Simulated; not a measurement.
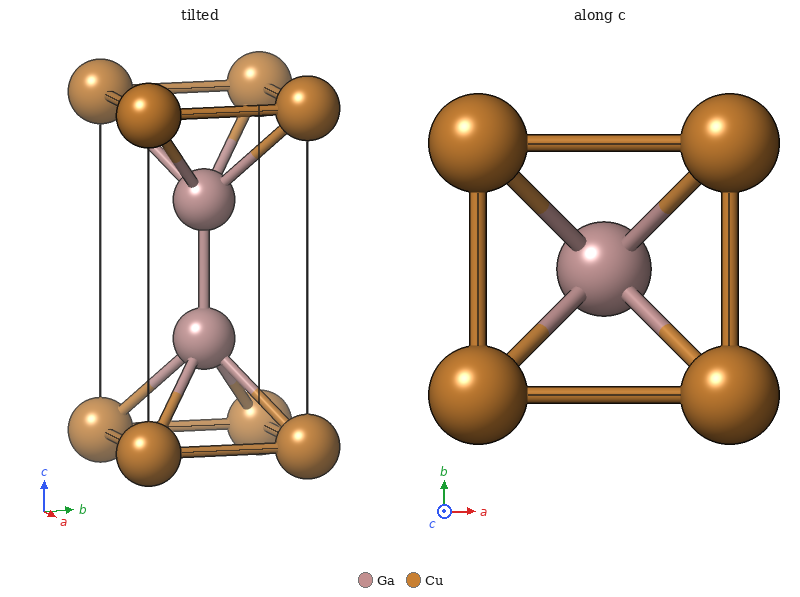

Structure drawing (ball-and-stick), viewed slightly off an axis and along the c axis. The conventional unit cell is drawn as a box.

Lattice: a = 2.83 Å, b = 2.83 Å, c = 5.84 Å, α = 90.00°, β = 90.00°, γ = 90.00°.

Pairs joined by sticks: Cu–Cu up to 3.02 Å, Cu–Ga up to 2.96 Å, Ga–Ga up to 2.68 Å (cut-off distances).

What composition does the cell have?

Answer. Ga2Cu. The cell holds 2 Ga, 1 Cu, counting shared atoms by their share.

Determine the space group.

Answer. P4/mmm (No. 123), with Ga on 2h and Cu on 1a.

To which atoms is each Ga bonded?

Answer. Four Cu and one Ga (about 2.6 Å to Cu, 2.4 Å to Ga).

What is the topology of the bonding, in broad terms?

Answer. The bonds build a three-dimensional framework.

The structure comes from a structure as deposited in the Crystallography Open Database. Earlier steps of the study may have refined or changed the cell and positions. The program was used for an electronic-structure calculation on it.

At this level of theory the cell isn't at rest (force components up to 0.9 eV/Å), so its distances can differ from those at equilibrium, the more so the softer the solid.

Time and hardware: a run of the PBE single point behind this (3 atoms in its input) took 2 s of wall time on one thread of Arm Neoverse V2, with a peak memory of 0.32 GiB. The command was `dft run input.yaml --threads 1 --pin off --max-ram 2560MiB --backend cpu --events-out ev --progress --plain --runs-dir out`. The host was shared, and the program was a development build.
